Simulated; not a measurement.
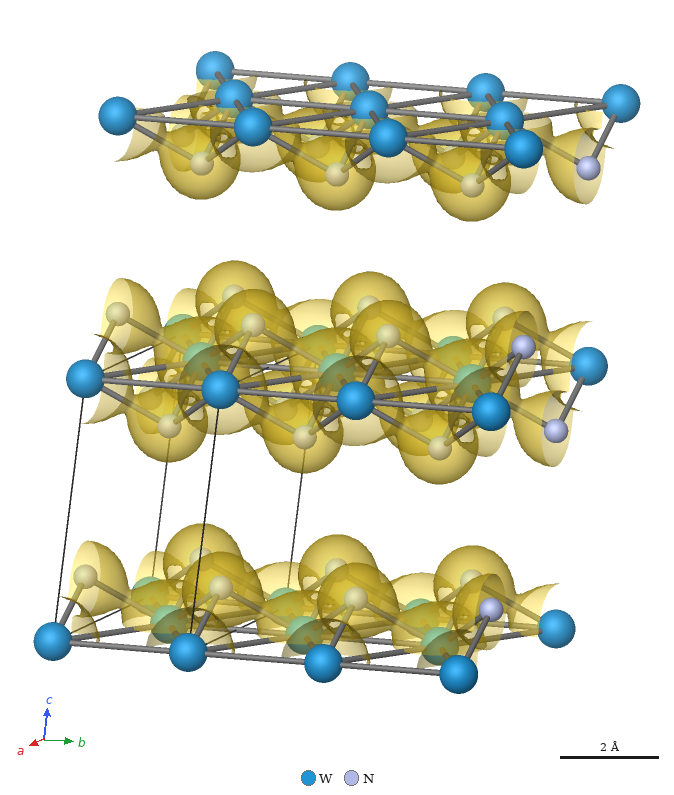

WN2. Isosurface of the valence charge density (pseudo) at 0.8 e/Å³ (yellow), seen slightly off an axis. Sticks mark near contacts.

Space group P-1; changed on purpose from its base cell (strain -0.0100 x Voigt [0, 0, 0, 0, 0, 1], atoms carried along).

Theory: DFT PBEsol, scalar-relativistic, plane waves, PAW.

In a PAW calculation such maps are meaningful between the atoms, not at the nuclei.

**What does this surface tell about the bonding?**

At this value the density is joined into sheets; it holds about 70 % of the electrons treated as valence (semicore included). It bridges the shortest W–N (2.01 Å) contacts, where the density stays above the isovalue. It is pinched off along the shortest W–W (2.98 Å) contacts. On the grid the lowest density along these lines, outside the cores, is 0.93 e/Å³ (W–N, 2.01 Å) and 0.35 e/Å³ (W–W, 2.98 Å).

Cost: the PBEsol single point behind this (3 atoms in its input) took 43 s of wall time on one thread of Arm Neoverse V1, with a peak memory of 0.67 GiB. The host was shared with other jobs. The program was a development build.
